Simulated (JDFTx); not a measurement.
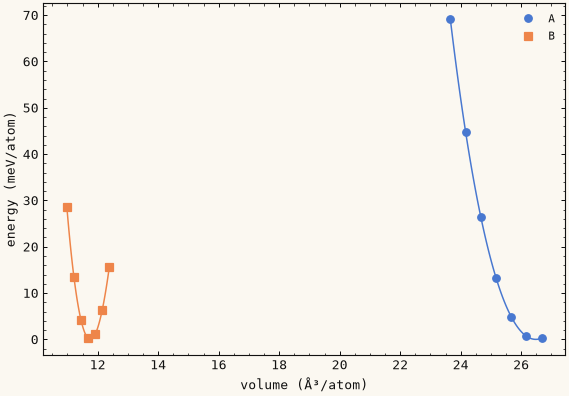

The figure compares two calculations of the energy against volume, each curve from its own zero. The first is for BP, space group F-43m (No. 216).

The cell holds 2 atoms.

Calculation (JDFTx 1.7.0 (patched build)): plane-wave DFT, no spin polarisation; energies at scaled volumes of the given cell, shape and fractions fixed, counted from the fit's minimum, third-order Birch-Murnaghan fit. Level: PBE.

k mesh 10×10×10; occupations Fermi–Dirac; smearing width 0.05 eV; potentials PseudoDojo SR PBE 0.5 standard; wave cutoff 1034 eV; density cutoff 4136 eV.

In the second, B is replaced by In on all its sites, which gives InP in the same structure. The second calculation uses wave cutoff 952.399 eV and k mesh 8×8×8.

Which of A and B is the second calculation, and what did the change do?

Answer. A. The equilibrium volume rises from 11.75 to 26.48 Å³/atom (+125 %) and the bulk modulus falls from 161 to 60 GPa (−63 %).

For both, limits of the calculation: empty levels loose; forces may be off by hundredths of eV/Å.

V0 and the bulk modulus come from third-order Birch–Murnaghan fits.
